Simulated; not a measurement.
# WN2: a line through a two-coordinate scan, part 2 of 2

How does the energy of WN2 (P-6m2, No. 187; 3 atoms in the cell) vary with volume per atom at fixed shape, at shift of N2 along [0 0 1] = 0.034 Å?

DFT PBE, scalar-relativistic, plane waves, PAW.

### Step 10. Grid point (0.034 Å, 9.820 Å³)

input.yaml

```yaml
crystal:
  lattice:
    - [2.9408214836, 0.0, 0.0]
    - [-1.4704107418, 2.5468261128, 0.0]
    - [0.0, 0.0, 3.933369864]
  atoms:
    - { symbol: W, position: [0.6666666667, 0.3333333333, 0.5] }
    - { symbol: "N", position: [1.0, 0.0, 0.8269935021] }
    - { symbol: "N", position: [1.0, 0.0, 0.1730064979] }
basis:
  ecutwfc: 520.0
kpoints:
  mp_grid: { grid: [12, 12, 8] }
hamiltonian:
  xc: pbe
scf:
  occupations: { method: gaussian, width: 0.05 }
output:
  forces: true
  stress: true
  eigenvalues: true
```

Run with:

```
$ dft run input.yaml --threads 1 --pin off --max-ram 2048MiB --backend cpu --events-out ev --progress --plain --runs-dir out
```

The log of the run, cut to the lines that bear on the results:

```text
[...]
SCF converged after 6 iterations
Free energy (F): -11153.544475 eV
[...]
E sigma→0 (E₀):  -11153.544475 eV
Fermi energy:    17.734518 eV
[...]
--- Forces (eV/Å), atoms counted from 1 ---
  atom   1  W      0.00000000    -0.00000000     0.00000000
  atom   2  N      0.00000000    -0.00000000    -2.19977796
  atom   3  N      0.00000000     0.00000000     2.19977796
[...]
--- Stress (GPa, compression-positive) ---
       -8.415810       0.000000       0.000000
       -0.000000      -8.415810       0.000000
        0.000000       0.000000      -0.242645
  P = ⅓ Tr σ = -5.6914 GPa (-56.914 kbar)
--- Band table (eV; the first three rows and the last of 95) ---
  k-point 0: bands = ["-57.5952", "-21.7941", "-21.6079", "-21.6079", "-3.8781", "5.3794", "6.0565", "11.1725", "11.1725", "15.4171", "15.4171", "15.6956", "18.0966", "18.0966", "20.6519", "21.4217"]
[...]
```

It took 3 s on 1 thread of Intel Xeon 6975P-C (Granite Rapids), shared host; peak memory 0.42 GiB.

On the map this point reads 27 meV/atom.

### Step 11. Grid point (0.034 Å, 9.974 Å³)

input.yaml: that of step 10 with these lines changed.

```diff
@@ -2,5 +2,5 @@
   lattice:
-    - [2.9408214836, 0.0, 0.0]
-    - [-1.4704107418, 2.5468261128, 0.0]
-    - [0.0, 0.0, 3.933369864]
+    - [2.9561147453, 0.0, 0.0]
+    - [-1.4780573727, 2.560070466, 0.0]
+    - [0.0, 0.0, 3.9538247114]
   atoms:
```

Run with:

```
$ dft run input.yaml --threads 1 --pin off --max-ram 2048MiB --backend cpu --events-out ev --progress --plain --runs-dir out
```

The log of the run, cut to the lines that bear on the results:

```text
[...]
SCF converged after 6 iterations
Free energy (F): -11153.520673 eV
[...]
E sigma→0 (E₀):  -11153.520673 eV
Fermi energy:    17.388272 eV
[...]
--- Forces (eV/Å), atoms counted from 1 ---
  atom   1  W     -0.00000000     0.00000000     0.00000000
  atom   2  N     -0.00000000     0.00000000    -2.13511718
  atom   3  N     -0.00000000     0.00000000     2.13511718
[...]
--- Stress (GPa, compression-positive) ---
      -12.644379      -0.000000      -0.000000
       -0.000000     -12.644379       0.000000
       -0.000000       0.000000      -6.940930
  P = ⅓ Tr σ = -10.7432 GPa (-107.432 kbar)
--- Band table (eV; the first three rows and the last of 95) ---
  k-point 0: bands = ["-57.9565", "-22.1381", "-21.9724", "-21.9724", "-4.0493", "5.0627", "5.8564", "10.9336", "10.9336", "15.1103", "15.1103", "15.3924", "17.7467", "17.7467", "20.2702", "21.0164"]
[...]
```

Wall time 2.3 s (1 thread of Intel Xeon 6975P-C (Granite Rapids), shared host); peak memory 0.42 GiB.

On the map this point reads 35 meV/atom.

### Step 12. Grid point (0.034 Å, 10.129 Å³)

input.yaml: that of step 11 with these lines changed.

```diff
@@ -2,5 +2,5 @@
   lattice:
-    - [2.9561147453, 0.0, 0.0]
-    - [-1.4780573727, 2.560070466, 0.0]
-    - [0.0, 0.0, 3.9538247114]
+    - [2.9713491729, 0.0, 0.0]
+    - [-1.4856745864, 2.5732638672, 0.0]
+    - [0.0, 0.0, 3.9742008677]
   atoms:
```

Run with:

```
$ dft run input.yaml --threads 1 --pin off --max-ram 2048MiB --backend cpu --events-out ev --progress --plain --runs-dir out
```

The log of the run, cut to the lines that bear on the results:

```text
Warning: RAYON_NUM_THREADS=1 ignored (pool sized by the plan → 1); use --threads N
[...]
Pseudopotentials: kind: paw
Pseudopotential: W, paw, valence charge 14, recommended cutoff 420 eV (normal), W.paw
Pseudopotential: N, paw, valence charge 5, recommended cutoff 420 eV (normal), N.paw
Functional definition: PBE
[...]
Crystal: 3 atoms, lattice volume = 30.387 Å³
Basis set: ecut = 520 eV, 855 PW (Γ), exchange–correlation on 48×48×60 points (8 copies of the dense FFT grid, shifted against one another)
Bands: 16, of which v1, the nominal top of the filled ones, is band 12 counted from 1 (11 counted from 0)
Symmetry: 12 space group operations
Space group: P-6m2 (ITA 187), of the structure as read, at distance tolerance 3.1e-5 Å
k-points: 95 of 1152 (time reversal used)
[...]
SCF iter   1: F=—  HF=-11153.483529 eV  |F-HF|=—  |Δ(HF+E_count)|=         —  Δρ=1.05e-2  dr2=2.76e-2  ethr=1.77e-3  ⟨swp⟩=6.1  Hψ=8074  notcnv=0
[...]
SCF iter   6: F=-11153.482631 eV  HF=-11153.482631 eV  |F-HF|=3.97e-10  |Δ(HF+E_count)|=   6.99e-8  Δρ=1.75e-6  dr2=4.80e-10  ethr=2.40e-10  ⟨swp⟩=2.9  Hψ=5810  notcnv=0
[...]
SCF converged after 6 iterations
Free energy (F): -11153.482631 eV
[...]
E sigma→0 (E₀):  -11153.482631 eV
Fermi energy:    17.049377 eV
[...]
--- Forces (eV/Å), atoms counted from 1 ---
  atom   1  W     -0.00000000    -0.00000000     0.00000000
  atom   2  N     -0.00000000    -0.00000000    -2.07168353
  atom   3  N     -0.00000000    -0.00000000     2.07168353
[...]
--- Stress (GPa, compression-positive) ---
      -16.531871       0.000000       0.000000
        0.000000     -16.531871       0.000000
        0.000000       0.000000     -13.145020
  P = ⅓ Tr σ = -15.4029 GPa (-154.029 kbar)
--- Band table (eV; the first three rows and the last of 95) ---
  k-point 0: bands = ["-58.3103", "-22.4755", "-22.3291", "-22.3291", "-4.2162", "4.7540", "5.6616", "10.6999", "10.6999", "14.8101", "14.8101", "15.0955", "17.4042", "17.4042", "19.8955", "20.6196"]
[...]
```

Wall time 2.4 s (1 thread of Intel Xeon 6975P-C (Granite Rapids), shared host); peak memory 0.41 GiB.

On the map this point reads 48 meV/atom.

### Step 13. The run at (0.034 Å, 10.284 Å³)

input.yaml: that of step 12 with these lines changed.

```diff
@@ -2,5 +2,5 @@
   lattice:
-    - [2.9713491729, 0.0, 0.0]
-    - [-1.4856745864, 2.5732638672, 0.0]
-    - [0.0, 0.0, 3.9742008677]
+    - [2.986428965, 0.0, 0.0]
+    - [-1.4932144825, 2.5863233503, 0.0]
+    - [0.0, 0.0, 3.994370198]
   atoms:
```

Run with:

```
$ dft run input.yaml --threads 1 --pin off --max-ram 2048MiB --backend cpu --events-out ev --progress --plain --runs-dir out
```

The log of the run, cut to the lines that bear on the results:

```text
[...]
SCF converged after 6 iterations
Free energy (F): -11153.431643 eV
[...]
E sigma→0 (E₀):  -11153.431643 eV
Fermi energy:    16.719725 eV
[...]
--- Forces (eV/Å), atoms counted from 1 ---
  atom   1  W     -0.00000000     0.00000000     0.00000000
  atom   2  N     -0.00000000     0.00000000    -2.00987679
  atom   3  N     -0.00000000     0.00000000     2.00987679
[...]
--- Stress (GPa, compression-positive) ---
      -20.079851      -0.000000      -0.000000
       -0.000000     -20.079851       0.000000
       -0.000000       0.000000     -18.851226
  P = ⅓ Tr σ = -19.6703 GPa (-196.703 kbar)
--- Band table (eV; the first three rows and the last of 95) ---
  k-point 0: bands = ["-58.6546", "-22.8046", "-22.6758", "-22.6758", "-4.3779", "4.4549", "5.4730", "10.4728", "10.4728", "14.5182", "14.5182", "14.8065", "17.0709", "17.0709", "19.5300", "20.2337"]
[...]
```

Run time: 2.6 s. Hardware: 1 thread of Intel Xeon 6975P-C (Granite Rapids), shared host; peak memory 0.42 GiB.

That is 65 meV/atom from the zero.

### Step 14. Grid point (0.034 Å, 10.438 Å³)

input.yaml: that of step 13 with these lines changed.

```diff
@@ -2,5 +2,5 @@
   lattice:
-    - [2.986428965, 0.0, 0.0]
-    - [-1.4932144825, 2.5863233503, 0.0]
-    - [0.0, 0.0, 3.994370198]
+    - [3.0012621458, 0.0, 0.0]
+    - [-1.5006310729, 2.5991692617, 0.0]
+    - [0.0, 0.0, 4.014209684]
   atoms:
```

Run with:

```
$ dft run input.yaml --threads 1 --pin off --max-ram 2048MiB --backend cpu --events-out ev --progress --plain --runs-dir out
```

The log of the run, cut to the lines that bear on the results:

```text
Warning: RAYON_NUM_THREADS=1 ignored (pool sized by the plan → 1); use --threads N
[...]
Pseudopotentials: kind: paw
Pseudopotential: W, paw, valence charge 14, recommended cutoff 420 eV (normal), W.paw
Pseudopotential: N, paw, valence charge 5, recommended cutoff 420 eV (normal), N.paw
Functional definition: PBE
[...]
Crystal: 3 atoms, lattice volume = 31.314 Å³
Basis set: ecut = 520 eV, 855 PW (Γ), exchange–correlation on 48×48×60 points (8 copies of the dense FFT grid, shifted against one another)
Bands: 16, of which v1, the nominal top of the filled ones, is band 12 counted from 1 (11 counted from 0)
Symmetry: 12 space group operations
Space group: P-6m2 (ITA 187), of the structure as read, at distance tolerance 3.2e-5 Å
k-points: 95 of 1152 (time reversal used)
[...]
SCF iter   1: F=—  HF=-11153.370166 eV  |F-HF|=—  |Δ(HF+E_count)|=         —  Δρ=1.02e-2  dr2=2.80e-2  ethr=1.77e-3  ⟨swp⟩=6.1  Hψ=8008  notcnv=0
[...]
SCF iter   6: F=-11153.369241 eV  HF=-11153.369241 eV  |F-HF|=2.60e-10  |Δ(HF+E_count)|=   8.24e-8  Δρ=1.21e-6  dr2=2.50e-10  ethr=2.43e-10  ⟨swp⟩=3.0  Hψ=5854  notcnv=0
[...]
SCF converged after 6 iterations
Free energy (F): -11153.369241 eV
[...]
E sigma→0 (E₀):  -11153.369241 eV
Fermi energy:    16.400981 eV
[...]
--- Forces (eV/Å), atoms counted from 1 ---
  atom   1  W      0.00000000    -0.00000000     0.00000000
  atom   2  N      0.00000000    -0.00000000    -1.95005789
  atom   3  N     -0.00000000    -0.00000000     1.95005789
[...]
--- Stress (GPa, compression-positive) ---
      -23.295714       0.000000       0.000000
        0.000000     -23.295714       0.000000
        0.000000       0.000000     -24.064561
  P = ⅓ Tr σ = -23.5520 GPa (-235.520 kbar)
--- Band table (eV; the first three rows and the last of 95) ---
  k-point 0: bands = ["-58.9877", "-23.1234", "-23.0110", "-23.0110", "-4.5337", "4.1667", "5.2915", "10.2534", "10.2534", "14.2361", "14.2361", "14.5270", "16.7486", "16.7486", "19.1756", "19.8604"]
[...]
```

It took 2.4 s on 1 thread of Intel Xeon 6975P-C (Granite Rapids), shared host; peak memory 0.41 GiB.

Energy on the map's scale: 86 meV/atom.

### Step 15. Results

What follows sums up all 2 parts.

| volume per atom at fixed shape (Å³) | step | energy (meV/atom) | slope (meV/atom per Å³) | pressure (GPa) | band gap on the k-mesh (eV) | largest force on an atom (eV/Å) |
| --- | --- | --- | --- | --- | --- | --- |
| 8.892 | 3 | 105 | −225 | 36.0 | 0.768 | 2.62 |
| 9.046 | 4 | 74 | −172 | 27.5 | 0.761 | 2.55 |
| 9.201 | – | 51 | −123 | 19.6 | 0.753 | 2.48 |
| 9.356 | 7 | 36 | −78 | 12.5 | 0.746 | 2.40 |
| 9.510 | 8 | 27 | −37 | 5.9 | 0.739 | 2.33 |
| 9.665 | 9 | 24 | 1 | −0.1 | 0.732 | 2.27 |
| 9.820 | 10 | 27 | 36 | −5.7 | 0.724 | 2.20 |
| 9.974 | 11 | 35 | 67 | −10.7 | 0.717 | 2.13 |
| 10.129 | 12 | 48 | 96 | −15.4 | 0.710 | 2.07 |
| 10.284 | 13 | 65 | 123 | −19.7 | 0.702 | 2.01 |
| 10.438 | 14 | 86 | 147 | −23.6 | 0.695 | 1.95 |

Energies count from the relaxed crystal. Rows without a step come from runs not printed here or follow by symmetry. Slopes come from the forces (and the stress, where the cell changes), not from differences of energies.

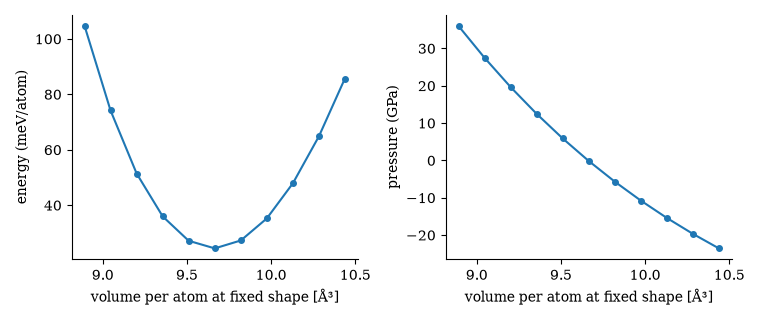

Energy and pressure along the line.

| run | outcome |
| --- | --- |
| step 5, run with pseudopotentials.kind nc, spin_polarized true, spin_orbit true (against step 4) | refused |

What this shows: The lowest point of the line is at 9.665 Å³, 24 meV/atom from the zero. A fit to energies and slopes at the lowest point and its two neighbours puts the minimum at 9.6611 Å³, with a curvature of about 230 meV/atom per (Å³)². V·d²E/dV² there is about 360 GPa, a bulk modulus under this line's constraint. The highest point computed, at 8.892 Å³, lies 80 meV/atom above the lowest. This is one cut through a surface in two coordinates; the map's lowest point lies off it. The gap on the mesh closes on part of the grid. These runs have no spin-orbit coupling; with W it would split and shift bands.

These are semilocal Kohn-Sham gaps, which aren't the measured quantity. Such gaps usually fall short of the measured ones.
